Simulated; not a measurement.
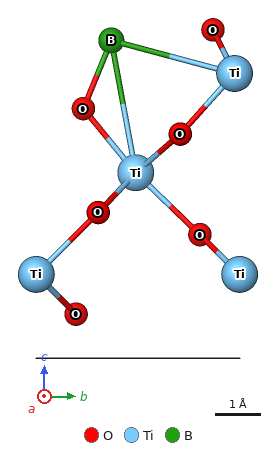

Starting structure of a slab of composition Ti₃BO₆ (cut from the P4_2/mnm phase). A ball-and-stick model of the 2 × 1 repeat of the cell, outlined in the plane, without the vacuum, seen along the a axis.

Case: B put at a hollow O-O site. The slab is the (1 0 0) face of TiO2 with B on it. 4 atoms are held fixed.

Computed with DFT PBEsol, scalar-relativistic, plane waves, PAW.

Input
```yaml
crystal:
  lattice:
    - [2.9389940179, 0.0, 0.0]
    - [0.0, 4.5912476121, 0.0]
    - [0.0, 0.0, 25.3869879129]
  atoms:
    - { symbol: O, position: [0.5, 0.1955612562, 0.3348171917] }
    - { symbol: Ti, position: [0.0, 0.0, 0.3701845285] }
    - { symbol: O, position: [0.5, 0.8044387438, 0.4055518652] }
    - { symbol: O, position: [0.0, 0.3044387438, 0.4252424054] }
    - { symbol: Ti, position: [0.5, 0.4890094096, 0.4606146932] }
    - { symbol: O, position: [0.0, 0.7080596876, 0.494993791] }
    - { symbol: O, position: [0.5, 0.2315468681, 0.517655304] }
    - { symbol: Ti, position: [0.0, -0.0248755302, 0.5489097565] }
    - { symbol: O, position: [0.5, 0.8687907857, 0.5877350477] }
    - { symbol: B, position: [0.5, 0.3687907857, 0.5782813858], spin: 1.0 }
basis:
  ecutwfc: 420
kpoints:
  mp_grid: { grid: [9, 6, 1] }
hamiltonian:
  xc: pbesol
scf:
  occupations: { method: gaussian, width: 0.05 }
output:
  forces: true
  eigenvalues: true
  populations: true
  write_density: true
  write_potential: true
  elf: true
  volumetric_format: npy
magnetization:
  spin_polarized: true
relax:
  adjacent_minimum: "off"
  f_tol: 0.03
  max_steps: 70
  constraints: [{ sites: [0, 1, 2, 3] }]
efield:
  axis: 3
  dipole_correction: true
  ramp_width: 0.04
```

Run as
```bash
dft run input.yaml --threads 2 --pin off --max-ram 5120MiB --backend cpu --events-out ev --progress --plain --runs-dir out
```

Where does the constrained relaxation end?

Answer. The atom that moves furthest is O9 (1.11 Å within the plane). By element the largest moves are O 1.11 Å, Ti 0.44 Å, B 0.20 Å. The lattice vectors keep their values. Some distances before and after: O9–B10 2.308 → 1.395 Å, Ti5–O7 1.869 → 2.150 Å, O7–B10 1.663 → 1.393 Å, Ti8–O9 1.836 → 2.062 Å. New near contacts form, among them: O9–B10 (2.31 → 1.39 Å). Bond angles that change, for instance: Ti8–O9–Ti8 106.4° → 90.9°, Ti8–O7–Ti8 92.0° → 82.2°, O7–B10–Ti8 55.8° → 64.5°. Over 10 geometry steps the energy falls by 2.959 eV per cell of the calculation. Largest force component left free by the constraints: 2.6 eV/Å at the start, 0.02 eV/Å at the end. The run took 8.2 min on 2 threads of Intel(R) Xeon(R) 6975P-C (Granite Rapids) (shared host), peak memory 1 GiB.

Step by step:

```tsv
step	E − E(0), meV/atom	largest force component, eV/Å
0	0.00	2.5634
1	-40.86	2.3477
2	-119.74	1.7047
3	-162.90	3.4400
4	-229.04	2.8719
5	-277.82	0.8887
6	-293.89	0.3168
7	-295.72	0.1726
8	-295.88	0.0744
9	-295.92	0.0587
10	-295.94	0.0198
```

After the run, drawn alike:

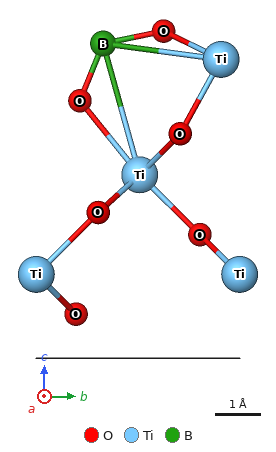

Limits of the set-up: the periodic images lie only 2.9 Å apart, so the values are limited by the cell's size.
